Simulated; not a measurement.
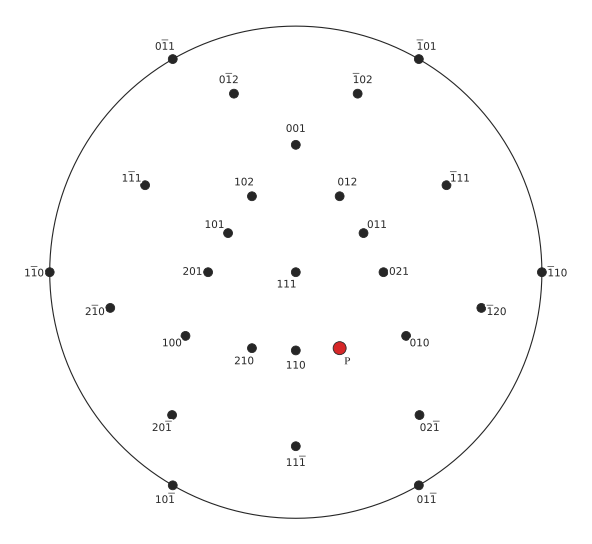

For WO3, the input geometry of an electronic-structure calculation (not necessarily at equilibrium): stereographic projection of plane normals (upper hemisphere) centred on (1 1 1). Symmetry computed with spglib at a tolerance of 0.002 Å; standard conventional cell.

a = 3.806 Å, b = 3.806 Å, c = 3.806 Å, α = 90.00°, β = 90.00°, γ = 90.00°.

### Index the pole marked P.

P is (1 2 0), 39.2° from the centre.

### What is the angle between the normals of (1 1 1) and (2 −1 0), and what are their d_hkl = 1/|g|?

75.0°; d = 2.198 Å and 1.702 Å.

The PBE single point behind this (4 atoms in its input) took 2.5 s of wall time on one thread (processor not recorded). The program was a development build.
